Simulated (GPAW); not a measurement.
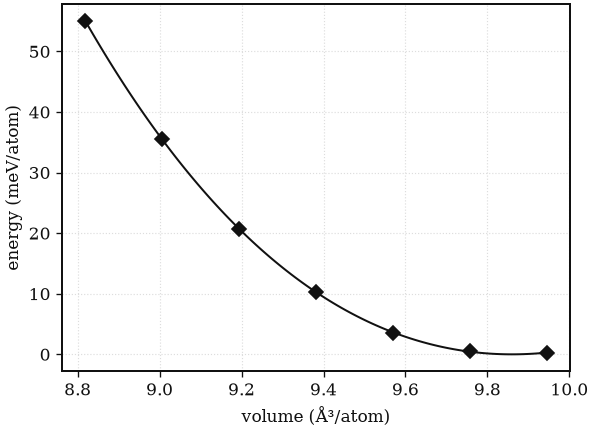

Computed with GPAW 26.7.0: PAW DFT in plane waves, on a grid or in atomic orbitals, no spin polarisation; energies at scaled volumes of the given cell, shape and fractions fixed, counted from the fit's minimum, third-order Birch-Murnaghan fit. Level: optPBE-vdW.

- k mesh: 4×4×4
- occupations: Fermi–Dirac
- smearing width: 0.05 eV
- potentials: GPAW PAW data sets (gpaw data 1.2.1)
- wave cutoff: 800 eV
- program settings: basis pw

Cell as given: a = 4.829 Å, b = 4.829 Å, c = 4.829 Å, α = 90.00°, β = 90.00°, γ = 90.00°; 12 atoms.

Caption: Energy against volume for MgO₂, space group Pa-3 (No. 205).

A third-order Birch–Murnaghan fit gives V0 = 9.86 Å³/atom, B0 = 128 GPa and B′ = 5.0. The energy falls from 54.99 meV/atom at volume 8.8189 Å³/atom to 0.25 meV/atom at 9.9447 Å³/atom.

Note: coarse k mesh; shape and atomic fractions are frozen while scaling, which makes layered, chain and framework solids too stiff.

Time and hardware: the optPBE-vdW equation of state behind this (12 atoms in its input) took 9.4 min (wall time) on one thread of Intel Xeon Platinum 8488C (Sapphire Rapids). The host was shared, so the time is rough.
